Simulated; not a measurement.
**Two runs on Ta**

System: Ta (P1, 4 atoms in the cell).
Method of run A: DFT LDA, scalar-relativistic, plane waves, PAW, no spin polarisation.

The structure derives from a Materials Project entry. Text and figures count atoms from 1; the logs count them from 0 in places.

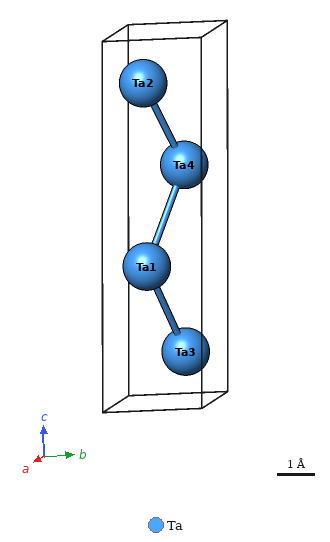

Fig. 1: The structure (ball-and-stick view of the cell of the calculation, seen slightly off an axis; atoms are numbered from 1 in the order of the input).

**Input file, run A**
```yaml
crystal:
  lattice:
    - [2.8540732909, 0.0111682711, 0.009189848]
    - [-1.417364639, 2.4234070843, -0.0104663171]
    - [0.0328020879, -0.024199349, 10.2634179553]
  atoms:
    - { symbol: Ta, position: [0.7102793891, 0.371463571, 0.3763490899] }
    - { symbol: Ta, position: [0.6272641344, 0.3158362109, 0.8672836997] }
    - { symbol: Ta, position: [0.3249417035, 0.6605783687, 0.1262592086] }
    - { symbol: Ta, position: [0.337514773, 0.6521218494, 0.6301080018] }
basis:
  ecutwfc: 420
kpoints:
  mp_grid: { grid: [12, 12, 4] }
hamiltonian:
  xc: lda
scf:
  occupations: { method: gaussian, width: 0.15 }
output:
  forces: true
  stress: true
  eigenvalues: true
```

Launched with:
```bash
dft run input.yaml --threads 1 --pin off --max-ram 2560MiB --backend cpu --events-out ev --progress --plain --runs-dir out
```

Hardware: 1 thread of AMD EPYC (Zen 5), 32 GiB of memory available, shared host.

**Output, shortened to warnings, some set-up lines, iterations and results (run A)**
```
Basis set: ecut = 420 eV, 1405 PW (Γ)
Symmetry: 1 space group operations
k-points: 292 of 576 (time reversal used)
Initial density: superposition of atomic densities (neutral atoms: chi_scale 0, normalization atom), corrected by the library's trained network
[...]
SCF iter   1: F=—  HF=-38729.199606 eV  |F-HF|=—  |Δ(HF+E_count)|=         —  Δρ=8.45e-3  dr2=5.38e-2  ethr=1.77e-3  ⟨swp⟩=4.2  Hψ=36139  notcnv=0
SCF iter   2: F=—  HF=-38729.188980 eV  |F-HF|=—  |Δ(HF+E_count)|=   1.06e-2  Δρ=5.25e-3  dr2=1.98e-2  ethr=1.03e-4  ⟨swp⟩=1.0  Hψ=11680  notcnv=0
SCF iter   3: F=—  HF=-38729.182428 eV  |F-HF|=—  |Δ(HF+E_count)|=   6.55e-3  Δρ=8.31e-4  dr2=1.36e-3  ethr=3.80e-5  ⟨swp⟩=2.0  Hψ=11900  notcnv=0
SCF iter   4: F=—  HF=-38729.182259 eV  |F-HF|=—  |Δ(HF+E_count)|=   1.70e-4  Δρ=2.46e-4  dr2=5.11e-5  ethr=2.61e-6  ⟨swp⟩=1.0  Hψ=9254  notcnv=0
SCF iter   5: F=—  HF=-38729.182253 eV  |F-HF|=—  |Δ(HF+E_count)|=   5.41e-6  Δρ=5.25e-5  dr2=2.20e-6  ethr=9.83e-8  ⟨swp⟩=2.0  Hψ=10840  notcnv=0
SCF iter   6: F=—  HF=-38729.182253 eV  |F-HF|=—  |Δ(HF+E_count)|=   2.14e-7  Δρ=1.82e-5  dr2=8.42e-7  ethr=4.23e-9  ⟨swp⟩=2.0  Hψ=12100  notcnv=0
SCF iter   7: F=-38729.182253 eV  HF=-38729.182253 eV  |F-HF|=3.81e-8  |Δ(HF+E_count)|=   8.89e-8  Δρ=5.92e-6  dr2=4.53e-8  ethr=1.92e-10  ⟨swp⟩=4.8  Hψ=33637  notcnv=0
SCF 1 converged in 7 iterations: F = -38729.182253 eV  dr2 = 4.53e-8
SCF converged after 7 iterations
Free energy (F): -38729.182253 eV
Harris-Foulkes:  -38729.182253 eV  (|F-HF|=3.81e-8)
Internal energy: -38729.129415 eV  (E = F + TS)
E sigma→0 (E₀):  -38729.155834 eV
Entropy (-TS):   -0.052838 eV (-13.210 meV/atom)
Fermi energy:    18.969173 eV
--- Per-component energies (eV) ---
  E_band       = -414.527232
  E_kinetic    = 1469.575189
  E_local      = -2225.198100  (includes V_loc(G=0)·N_el)
  E_nonlocal   = 84.140714
  E_hartree    = 773.602047
  E_xc         = -868.329530
  E_vxc        = -817.552486  (∫ρ·V_xc dr)
  E_paw        = -32596.212207  (= ΣΔE_a)
  E_vpaw       = -472.698978  (= ΣTr[D̂ρ^β])
  E_aug_tail   = 0.000569  (compensation charges beyond the density's cutoff)
  E_ewald      = -5367.743708
  E_core_change = 1.035611  (= ΣΔE_core)
  E_smearing   = -0.052838  (= −TS)
  E_closure    = 0.000000  (closes the sum)
  Σ components = -38729.182253   (vs F -38729.182253, Δ=0.00e0)
--- Forces (eV/Å), atoms counted from 1 ---
  atom   1  Ta     0.05008774     0.16807987     0.19081309
  atom   2  Ta    -0.07597227     0.04187707     1.37244166
  atom   3  Ta    -0.03064952    -0.10119838    -0.40764773
  atom   4  Ta     0.05653380    -0.10876023    -1.15561872
  max |Σ_I F_I| component: 1.17e-5 eV/Å
--- Stress (GPa, compression-positive) ---
        0.587236      -0.694366      -0.185614
       -0.694366       0.129418      -0.427408
       -0.185614      -0.427408      -2.667540
  P = ⅓ Tr σ = -0.6503 GPa (-6.503 kbar)
```

For run B the input was changed thus:
```diff
-    - [2.8540732909, 0.0111682711, 0.009189848]
-    - [-1.417364639, 2.4234070843, -0.0104663171]
-    - [0.0328020879, -0.024199349, 10.2634179553]
+    - [3.2527350376, -0.0012668791, -0.0011852194]
+    - [-1.6253955493, 2.2943400825, 0.0005257153]
+    - [0.0034811222, -0.000872752, 9.2098504207]
-    - { symbol: Ta, position: [0.7102793891, 0.371463571, 0.3763490899] }
-    - { symbol: Ta, position: [0.6272641344, 0.3158362109, 0.8672836997] }
-    - { symbol: Ta, position: [0.3249417035, 0.6605783687, 0.1262592086] }
-    - { symbol: Ta, position: [0.337514773, 0.6521218494, 0.6301080018] }
+    - { symbol: Ta, position: [0.7500240779, 0.5000344566, 0.3750006003] }
+    - { symbol: Ta, position: [0.7499997059, 0.4999989569, 0.8749978542] }
+    - { symbol: Ta, position: [0.2500137614, 0.5000203421, 0.1250045916] }
+    - { symbol: Ta, position: [0.2499624548, 0.4999462444, 0.6249969538] }
+  mixing: { preconditioner: ldos }
```

What does this change do to the results?

With the same functional and potentials, run B lies 323.9 meV per atom lower. The pressure goes from −0.65 to 0.01 GPa. The largest force goes from 1.375 to 0.001 eV/Å. The volume per atom goes from 17.79 to 17.18 Å³. The SCF takes 6 iterations against 7. The plane waves at Γ go from 1405 to 1329.

**Output, shortened to warnings, some set-up lines, iterations and results (run B)**
```
Basis set: ecut = 420 eV, 1329 PW (Γ)
Symmetry: 1 space group operations
k-points: 292 of 576 (time reversal used)
Initial density: superposition of atomic densities (neutral atoms: chi_scale 0, normalization atom), corrected by the library's trained network
[...]
SCF iter   1: F=—  HF=-38730.483172 eV  |F-HF|=—  |Δ(HF+E_count)|=         —  Δρ=5.44e-3  dr2=1.52e-2  ethr=1.77e-3  ⟨swp⟩=4.3  Hψ=36161  notcnv=0
SCF iter   2: F=—  HF=-38730.477726 eV  |F-HF|=—  |Δ(HF+E_count)|=   5.45e-3  Δρ=1.17e-3  dr2=3.37e-4  ethr=2.92e-5  ⟨swp⟩=3.0  Hψ=18682  notcnv=0
SCF iter   3: F=—  HF=-38730.477882 eV  |F-HF|=—  |Δ(HF+E_count)|=   1.56e-4  Δρ=2.95e-4  dr2=6.03e-5  ethr=6.48e-7  ⟨swp⟩=2.0  Hψ=16745  notcnv=0
SCF iter   4: F=—  HF=-38730.477847 eV  |F-HF|=—  |Δ(HF+E_count)|=   3.51e-5  Δρ=3.83e-5  dr2=4.38e-7  ethr=1.16e-7  ⟨swp⟩=2.0  Hψ=16045  notcnv=0
SCF iter   5: F=-38730.477847 eV  HF=-38730.477847 eV  |F-HF|=1.14e-9  |Δ(HF+E_count)|=   1.17e-7  Δρ=5.09e-6  dr2=8.41e-9  ethr=8.42e-10  ⟨swp⟩=2.7  Hψ=16739  notcnv=0
SCF iter   6: F=-38730.477847 eV  HF=-38730.477847 eV  |F-HF|=1.29e-9  |Δ(HF+E_count)|=   3.08e-9  Δρ=1.43e-6  dr2=1.72e-9  ethr=1.62e-11  ⟨swp⟩=3.5  Hψ=32118  notcnv=0
SCF 1 converged in 6 iterations: F = -38730.477847 eV  dr2 = 1.72e-9
SCF converged after 6 iterations
Free energy (F): -38730.477847 eV
Harris-Foulkes:  -38730.477847 eV  (|F-HF|=1.29e-9)
Internal energy: -38730.428960 eV  (E = F + TS)
E sigma→0 (E₀):  -38730.453404 eV
Entropy (-TS):   -0.048887 eV (-12.222 meV/atom)
Fermi energy:    19.315892 eV
--- Per-component energies (eV) ---
  E_band       = -375.792202
  E_kinetic    = 1472.338116
  E_local      = -2107.312296  (includes V_loc(G=0)·N_el)
  E_nonlocal   = 84.994302
  E_hartree    = 733.760960
  E_xc         = -869.785119
  E_vxc        = -819.418737  (∫ρ·V_xc dr)
  E_paw        = -32596.989671  (= ΣΔE_a)
  E_vpaw       = -473.915770  (= ΣTr[D̂ρ^β])
  E_aug_tail   = 0.000562  (compensation charges beyond the density's cutoff)
  E_ewald      = -5448.471426
  E_core_change = 1.035611  (= ΣΔE_core)
  E_smearing   = -0.048887  (= −TS)
  E_closure    = 0.000000  (closes the sum)
  Σ components = -38730.477847   (vs F -38730.477847, Δ=0.00e0)
--- Forces (eV/Å), atoms counted from 1 ---
  atom   1  Ta    -0.00021454    -0.00040679    -0.00002795
  atom   2  Ta    -0.00013085    -0.00014724     0.00020324
  atom   3  Ta     0.00008199     0.00000744    -0.00041910
  atom   4  Ta     0.00026344     0.00054651     0.00024407
  max |Σ_I F_I| component: 2.69e-7 eV/Å
--- Stress (GPa, compression-positive) ---
        0.066777      -0.002962      -0.001218
       -0.002962      -0.016103       0.009861
       -0.001218       0.009861      -0.025066
  P = ⅓ Tr σ = 0.0085 GPa (0.085 kbar)
```

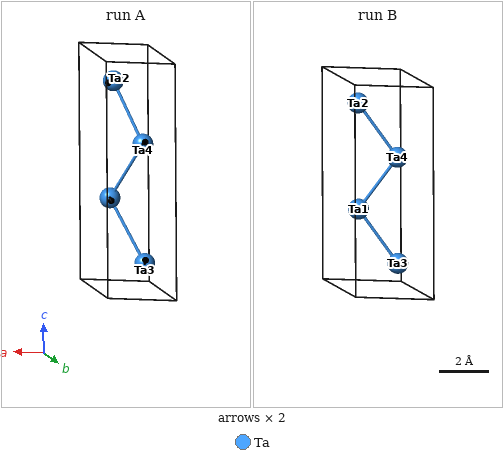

Fig. 2: The two input geometries at one scale (ball-and-stick view of the cell of the calculation, seen at an oblique angle). The black arrows on the first give the shifts of the atoms relative to the cell, with their mean removed, magnified 2 times. Ta2 moves most relative to the cell: 0.44 Å. (The mean shift of all atoms is removed.) The drawn cell changes as follows: a 2.854 → 3.253 Å (+14.0 %), b 2.807 → 2.812 Å (+0.2 %), c 10.263 → 9.210 Å (−10.3 %), α 90.4° → 90.0°, β 89.6° → 90.0°, γ 120.1° → 125.3°; the volume changes by −3.4 %. Among the contacts that change: Ta1–Ta1 2.854 → 3.253 Å, Ta2–Ta3 3.172 → 2.819 Å, Ta2–Ta4 2.915 → 3.250 Å, Ta1–Ta3 3.069 → 2.819 Å.

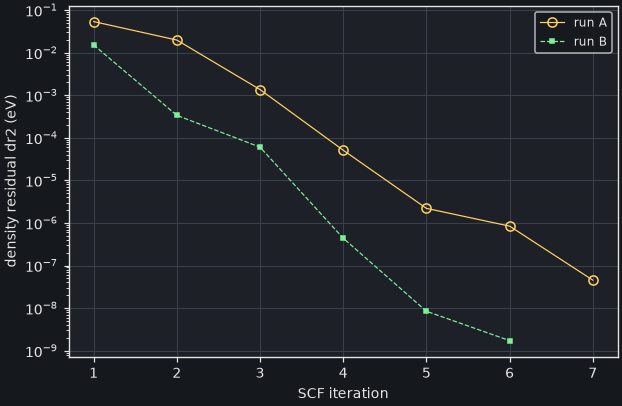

Fig. 3: Convergence of the two runs: density residual dr2 against the SCF iteration. Run A takes 7 iterations in all, and run B takes 6.

**The two runs side by side**

| quantity | run A | run B |
| --- | --- | --- |
| outcome | converged | converged |
| free energy per atom (eV) | −9682.2956 | −9682.6195 |
| energy per atom, smearing taken to zero (eV) | −9682.2890 | −9682.6134 |
| gap on the mesh (eV) | 0.00 | 0.00 |
| pressure (GPa) | −0.65 | 0.01 |
| volume per atom (Å³) | 17.79 | 17.18 |
| largest force (eV/Å) | 1.375 | 0.001 |
| SCF iterations | 7 | 6 |
| irreducible k-points | 292 | 292 |
| plane waves at Γ | 1405 | 1329 |
| wall time (shared host) | 12 s | 12 s |

For both runs: Spin–orbit coupling is left out, which matters for Ta.
